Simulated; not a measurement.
# ZrO2: one change and its effect

System: ZrO2 (P2₁/c, 12 atoms in the cell).
Method of the first run: Kohn-Sham DFT of a periodic cell, PBE, built-in PAW, no spin polarisation.

The structure derives from an entry of the Crystallography Open Database. Text and figures count atoms from 1; the logs count them from 0 in places.

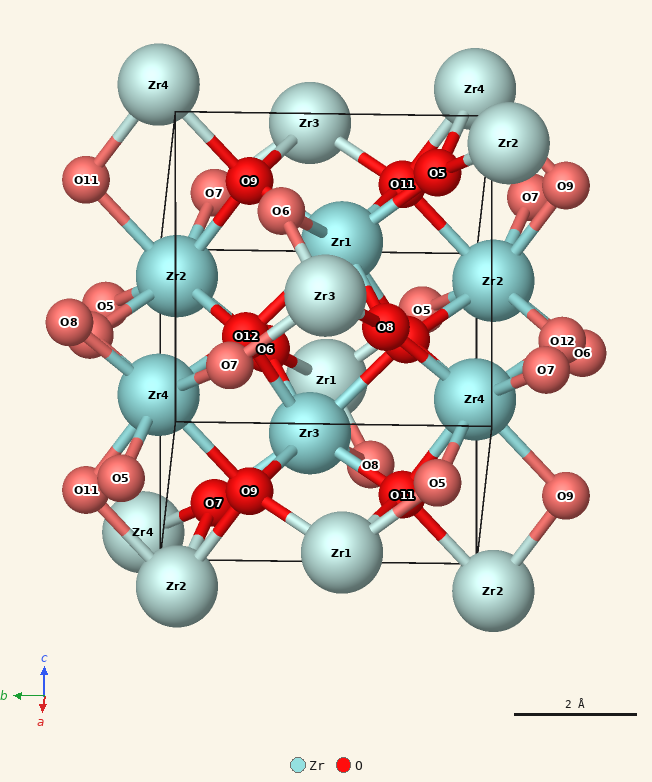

Fig. 1: The input geometry (ball-and-stick view of the cell of the calculation, seen at an oblique angle; neighbours outside the cell are drawn fainter; atoms are numbered from 1 in the order of the input).

**Input file, the first run**
```yaml
crystal:
  lattice:
    - [5.1487, 0.0, 0.0]
    - [0.0, 5.2023, 0.0]
    - [-0.8477618041, 0.0, 5.2551587544]
  atoms:
    - { symbol: Zr, position: [0.2762, 0.4603, 0.709] }
    - { symbol: Zr, position: [0.7238, 0.9603, 0.791] }
    - { symbol: Zr, position: [0.7238, 0.5397, 0.291] }
    - { symbol: Zr, position: [0.2762, 0.0397, 0.209] }
    - { symbol: O, position: [0.0694, 0.1685, 0.8463] }
    - { symbol: O, position: [0.9306, 0.6685, 0.6537] }
    - { symbol: O, position: [0.9306, 0.8315, 0.1537] }
    - { symbol: O, position: [0.0694, 0.3315, 0.3463] }
    - { symbol: O, position: [0.449, 0.7441, 0.9792] }
    - { symbol: O, position: [0.551, 0.2441, 0.5208] }
    - { symbol: O, position: [0.551, 0.2559, 0.0208] }
    - { symbol: O, position: [0.449, 0.7559, 0.4792] }
hamiltonian:
  xc: pbe
  pseudopotentials: { kind: paw }
kpoints:
  mp_grid: { grid: [5, 5, 5] }
scf:
  occupations: { method: fermi_dirac, width: 0.05 }
output:
  forces: true
  stress: true
relax:
  f_tol: 0.01
  max_steps: 40
  cell: { stress_tol: 0.05 }
```

Launched with:
```bash
dft run input.yaml --threads 4 --pin off --max-ram 11264MiB --backend cpu --events-out ev --progress --plain --runs-dir out
```

Hardware: 4 threads of Intel Xeon @ 2.70GHz, 189 GiB of memory available, shared host.

**Output, shortened to warnings, some set-up lines, iterations and results (the first run)**
```
Basis set: ecut = 420 eV, 2755 PW (Γ), exchange–correlation on 72×72×72 points (8 copies of the dense FFT grid, shifted against one another)
Symmetry: 4 space group operations
k-points: 39 of 125
Initial density: superposition of atomic densities (neutral atoms: chi_scale 0, normalization atom), corrected by the library's trained network
[...]
SCF iter   1: F=—  HF=-21296.074285 eV  |F-HF|=—  |Δ(HF+E_count)|=         —  Δρ=3.53e-3  dr2=5.85e-3  ethr=1.77e-3  ⟨swp⟩=5.1  Hψ=8966  notcnv=0  defer=12
SCF iter   2: F=—  HF=-21296.074854 eV  |F-HF|=—  |Δ(HF+E_count)|=   5.70e-4  Δρ=1.83e-3  dr2=1.18e-3  ethr=6.09e-6  ⟨swp⟩=2.0  Hψ=4558  notcnv=0  defer=22
SCF iter   3: F=—  HF=-21296.075802 eV  |F-HF|=—  |Δ(HF+E_count)|=   9.48e-4  Δρ=7.47e-4  dr2=3.17e-4  ethr=1.23e-6  ⟨swp⟩=2.0  Hψ=3132  notcnv=0  defer=22
SCF iter   4: F=—  HF=-21296.076048 eV  |F-HF|=—  |Δ(HF+E_count)|=   2.45e-4  Δρ=9.39e-5  dr2=7.11e-6  ethr=3.31e-7  ⟨swp⟩=2.0  Hψ=3345  notcnv=0  defer=22
SCF iter   5: F=—  HF=-21296.076019 eV  |F-HF|=—  |Δ(HF+E_count)|=   2.81e-5  Δρ=5.39e-5  dr2=3.26e-6  ethr=7.41e-9  ⟨swp⟩=2.0  Hψ=3822  notcnv=0  defer=22
[... 62 lines ...]
SCF iter   5: F=—  HF=-21296.135869 eV  |F-HF|=—  |Δ(HF+E_count)|=   3.23e-8  Δρ=6.00e-7  dr2=3.17e-10  ethr=2.47e-12  ⟨swp⟩=2.0  Hψ=3332  notcnv=0
SCF iter   6: F=—  HF=-21296.135869 eV  |F-HF|=—  |Δ(HF+E_count)|=   2.62e-9  Δρ=3.70e-7  dr2=1.65e-10  ethr=1.00e-12  ⟨swp⟩=4.2  Hψ=7417  notcnv=0
SCF iter   7: F=-21296.135869 eV  HF=-21296.135869 eV  |F-HF|=7.28e-12  |Δ(HF+E_count)|=  4.73e-11  Δρ=1.11e-7  dr2=1.16e-11  ethr=1.00e-12  ⟨swp⟩=4.0  Hψ=6397  notcnv=0
SCF 9 converged in 7 iterations: F = -21296.135869 eV  dr2 = 1.16e-11
relax step   9: F+E_penalty+E_count = -21296.13586937 eV  Δ(F+E_penalty+E_count) = -6.131e-4 eV  max|allowed force component| = 1.715e-3 eV/Å  Δτ_max = 0.0000 Å  P = +0.006 …
basis re-selected at this cell: Δ(F+E_penalty+E_count) = -6.131e-4 eV, ΔP = +0.004 GPa vs the last step (what re-selecting the basis moved, of the pressure what is left beyond the Pulay correction that the steps carried, after the strain that the cell walked since its last selection, with what the …
SCF converged after 7 iterations
Free energy (F): -21296.135869 eV
Harris-Foulkes:  -21296.135869 eV  (|F-HF|=7.28e-12)
Internal energy: -21296.135869 eV  (E = F + TS)
E sigma→0 (E₀):  -21296.135869 eV
Fermi energy:    11.970308 eV
--- Per-component energies (eV) ---
  E_band       = -398.008645
  E_kinetic    = 2744.115687
  E_local      = -5166.348156  (includes V_loc(G=0)·N_el)
  E_nonlocal   = 685.501051
  E_hartree    = 1733.178586
  E_xc         = -1245.462437
  E_vxc        = -1527.943180  (∫ρ·V_xc dr)
  E_paw        = -13075.259465  (= ΣΔE_a)
  E_vpaw       = -599.711161  (= ΣTr[D̂ρ^β])
  E_aug_tail   = 0.019893  (compensation charges beyond the density's cutoff)
  E_ewald      = -6971.881028
  E_smearing   = -0.000000  (= −TS)
  E_closure    = 0.000000  (closes the sum)
  Σ components = -21296.135869   (vs F -21296.135869, Δ=0.00e0)
--- Forces (eV/Å), atoms counted from 1 ---
  atom   1  Zr    -0.00127228    -0.00026712     0.00024771
  atom   2  Zr     0.00127228    -0.00026712    -0.00024771
  atom   3  Zr     0.00127228     0.00026712    -0.00024771
  atom   4  Zr    -0.00127228     0.00026712     0.00024771
  atom   5  O     -0.00016571     0.00111751    -0.00171514
  atom   6  O      0.00016571     0.00111751     0.00171514
  atom   7  O      0.00016571    -0.00111751     0.00171514
  atom   8  O     -0.00016571    -0.00111751    -0.00171514
  atom   9  O      0.00143610    -0.00030393     0.00043927
  atom  10  O     -0.00143610    -0.00030393    -0.00043927
  atom  11  O     -0.00143610     0.00030393    -0.00043927
  atom  12  O      0.00143610     0.00030393     0.00043927
  max |Σ_I F_I| component: 6.51e-19 eV/Å
--- Stress (GPa, compression-positive) ---
        0.004371       0.000000      -0.004420
        0.000000      -0.002214       0.000000
       -0.004420       0.000000       0.016433
  P = ⅓ Tr σ = 0.0062 GPa (0.062 kbar)
--- Relaxed structure (7 steps of the walk, 7 accepted, 2 SCFs on fresh bases) ---
[...]
```

The second run used a changed input.

**The two runs side by side**

| quantity | the first run | the second run |
| --- | --- | --- |
| outcome | converged | converged |
| free energy per atom (eV) | −1774.6780 | −1774.9246 |
| pressure (GPa) | 0.01 | 0.00 |
| volume per atom (Å³) | 12.02 | 11.78 |
| largest force (eV/Å) | 0.002 | 0.000 |
| SCF iterations | 54 | 53 |
| irreducible k-points | 39 | 39 |
| wall time (shared host) | 57 s | 70 s |

Which change of the input explains these differences?

The change (lines with − go, lines with + come):
```diff
+  dispersion: d3bj
```

The total energies belong to different models, so their difference says nothing on which is more stable or more accurate. The volume per atom goes from 12.02 to 11.78 Å³. The SCF takes 53 iterations over all geometry steps against 54.

**Output, shortened to warnings, some set-up lines, iterations and results (the second run)**
```
Basis set: ecut = 420 eV, 2755 PW (Γ), exchange–correlation on 72×72×72 points (8 copies of the dense FFT grid, shifted against one another)
Symmetry: 4 space group operations
k-points: 39 of 125
Initial density: superposition of atomic densities (neutral atoms: chi_scale 0, normalization atom), corrected by the library's trained network
[...]
SCF iter   1: F=—  HF=-21299.079314 eV  |F-HF|=—  |Δ(HF+E_count)|=         —  Δρ=3.53e-3  dr2=5.85e-3  ethr=1.77e-3  ⟨swp⟩=5.1  Hψ=8966  notcnv=0  defer=12
SCF iter   2: F=—  HF=-21299.079883 eV  |F-HF|=—  |Δ(HF+E_count)|=   5.70e-4  Δρ=1.83e-3  dr2=1.18e-3  ethr=6.09e-6  ⟨swp⟩=2.0  Hψ=4558  notcnv=0  defer=22
SCF iter   3: F=—  HF=-21299.080831 eV  |F-HF|=—  |Δ(HF+E_count)|=   9.48e-4  Δρ=7.47e-4  dr2=3.17e-4  ethr=1.23e-6  ⟨swp⟩=2.0  Hψ=3132  notcnv=0  defer=22
SCF iter   4: F=—  HF=-21299.081077 eV  |F-HF|=—  |Δ(HF+E_count)|=   2.45e-4  Δρ=9.39e-5  dr2=7.11e-6  ethr=3.31e-7  ⟨swp⟩=2.0  Hψ=3345  notcnv=0  defer=22
SCF iter   5: F=—  HF=-21299.081048 eV  |F-HF|=—  |Δ(HF+E_count)|=   2.81e-5  Δρ=5.39e-5  dr2=3.26e-6  ethr=7.41e-9  ⟨swp⟩=2.0  Hψ=3822  notcnv=0  defer=22
[... 63 lines ...]
SCF iter   3: F=—  HF=-21299.095624 eV  |F-HF|=—  |Δ(HF+E_count)|=   4.94e-7  Δρ=2.10e-6  dr2=1.12e-9  ethr=4.76e-12  ⟨swp⟩=2.0  Hψ=3258  notcnv=0
SCF iter   4: F=—  HF=-21299.095624 eV  |F-HF|=—  |Δ(HF+E_count)|=   5.77e-8  Δρ=4.16e-7  dr2=1.38e-10  ethr=1.16e-12  ⟨swp⟩=2.0  Hψ=3524  notcnv=0
SCF iter   5: F=-21299.095624 eV  HF=-21299.095624 eV  |F-HF|=6.48e-10  |Δ(HF+E_count)|=  2.26e-10  Δρ=2.55e-7  dr2=2.35e-11  ethr=1.00e-12  ⟨swp⟩=4.0  Hψ=6949  notcnv=0
SCF 10 converged in 5 iterations: F = -21299.095624 eV  dr2 = 2.35e-11
relax step  10: F+E_penalty+E_count = -21299.09562410 eV  Δ(F+E_penalty+E_count) = -6.778e-5 eV  max|allowed force component| = 2.822e-4 eV/Å  Δτ_max = 0.0000 Å  P = +0.002 …
basis re-selected at this cell: Δ(F+E_penalty+E_count) = -6.778e-5 eV, ΔP = +0.001 GPa vs the last step (what re-selecting the basis moved, of the pressure what is left beyond the Pulay correction that the steps carried, after the strain that the cell walked since its last selection, with what the …
SCF converged after 5 iterations
Free energy (F): -21299.095624 eV
Harris-Foulkes:  -21299.095624 eV  (|F-HF|=6.48e-10)
Internal energy: -21299.095624 eV  (E = F + TS)
E sigma→0 (E₀):  -21299.095624 eV
Fermi energy:    12.272093 eV
--- Per-component energies (eV) ---
  E_band       = -369.344391
  E_kinetic    = 2749.693231
  E_local      = -5088.693837  (includes V_loc(G=0)·N_el)
  E_nonlocal   = 685.683348
  E_hartree    = 1707.116396
  E_xc         = -1246.944474
  E_vxc        = -1529.967810  (∫ρ·V_xc dr)
  E_paw        = -13075.793585  (= ΣΔE_a)
  E_vpaw       = -600.312130  (= ΣTr[D̂ρ^β])
  E_aug_tail   = 0.019934  (compensation charges beyond the density's cutoff)
  E_ewald      = -7027.184662
  E_disp       = -2.991976  (pairwise vdW)
  E_smearing   = -0.000000  (= −TS)
  E_closure    = -0.000000  (closes the sum)
  Σ components = -21299.095624   (vs F -21299.095624, Δ=0.00e0)
--- Forces (eV/Å), atoms counted from 1 ---
  atom   1  Zr    -0.00009933    -0.00009055     0.00006322
  atom   2  Zr     0.00009933    -0.00009055    -0.00006322
  atom   3  Zr     0.00009933     0.00009055    -0.00006322
  atom   4  Zr    -0.00009933     0.00009055     0.00006322
  atom   5  O      0.00028140     0.00015681    -0.00008066
  atom   6  O     -0.00028140     0.00015681     0.00008066
  atom   7  O     -0.00028140    -0.00015681     0.00008066
  atom   8  O      0.00028140    -0.00015681    -0.00008066
  atom   9  O     -0.00000993    -0.00028221     0.00002182
  atom  10  O      0.00000993    -0.00028221    -0.00002182
  atom  11  O      0.00000993     0.00028221    -0.00002182
  atom  12  O     -0.00000993     0.00028221     0.00002182
  max |Σ_I F_I| component: 0.00e0 eV/Å
--- Stress (GPa, compression-positive) ---
        0.004804       0.000000      -0.002021
        0.000000       0.003232       0.000000
       -0.002021       0.000000      -0.001358
  P = ⅓ Tr σ = 0.0022 GPa (0.022 kbar)
--- Relaxed structure (8 steps of the walk, 8 accepted, 2 SCFs on fresh bases) ---
[...]
```
